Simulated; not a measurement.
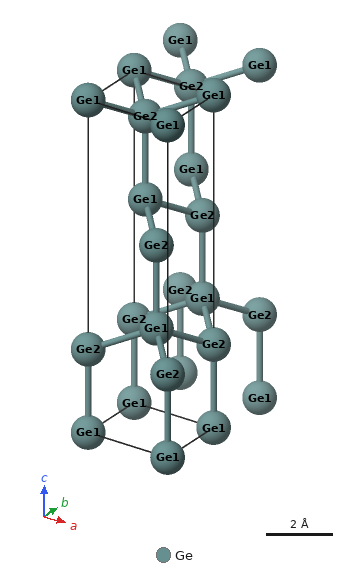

Crystalline Ge (set up in R-3m), before the relaxation. A ball-and-stick model of the conventional cell (3 times the calculation's cell), repeated 1 × 2 × 1 with one cell outlined, seen slightly off an axis. Lengths and directions refer to the drawn axes.

Case: film's bulk on the substrate's plane, third vector and atoms relaxed.

Theory: DFT PBE, scalar-relativistic, plane waves, PAW.

Input
```yaml
crystal:
  lattice:
    - [3.8926748906, 0.0, 0.0]
    - [-1.9463374453, 3.3711553439, 0.0]
    - [1.9463374453, -1.123718448, 3.5126157905]
  atoms:
    - { symbol: Ge, position: [0.0, 0.0, 0.0] }
    - { symbol: Ge, position: [0.75, 0.25, 0.75] }
basis:
  ecutwfc: 420
kpoints:
  mp_grid: { grid: [9, 9, 10] }
hamiltonian:
  xc: pbe
scf:
  occupations: { method: gaussian, width: 0.1 }
output:
  forces: true
  stress: true
  eigenvalues: true
relax:
  adjacent_minimum: "off"
  f_tol: 0.01
  max_steps: 50
  cell: { fix: [a, b, gamma], stress_tol: 0.1 }
```

Launched with:
```bash
dft run input.yaml --threads 1 --pin off --max-ram 2560MiB --backend cpu --events-out ev --progress --plain --runs-dir out
```

Q: What does the optimiser find from here?

A: The largest moves relative to the cell, 0.029 Å, are those of Ge1 and Ge2. Ge2 goes along −c. The drawn cell changes as follows: a = b unchanged at 3.893 Å, c 10.538 → 10.150 Å (−3.7 %); the volume changes by −3.7 %. Near-neighbour distances that change, for instance: Ge1–Ge2 2.634 → 2.480 Å, Ge1–Ge2 (another image) 2.413 → 2.422 Å. The space group stays R-3m (No. 166). After 3 accepted moves (4 points after the start) the energy has fallen by 28.7 meV per atom. Largest force component: 0.7 eV/Å at the start, 0.0031 eV/Å at the end. The pressure goes from 3.51 to 5.34 GPa. The SCF was repeated once at an unchanged geometry on a basis and grid sized afresh for the cell, which shifted the energy by 0.1 meV per atom at most. Cost: 36 s on 1 thread of Arm Neoverse V2, on a shared host, peak memory 0.44 GiB.

The end point in the same view:

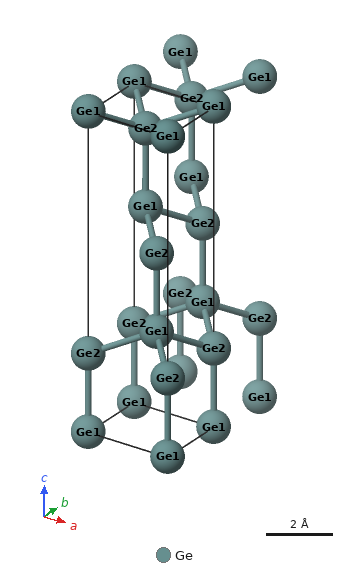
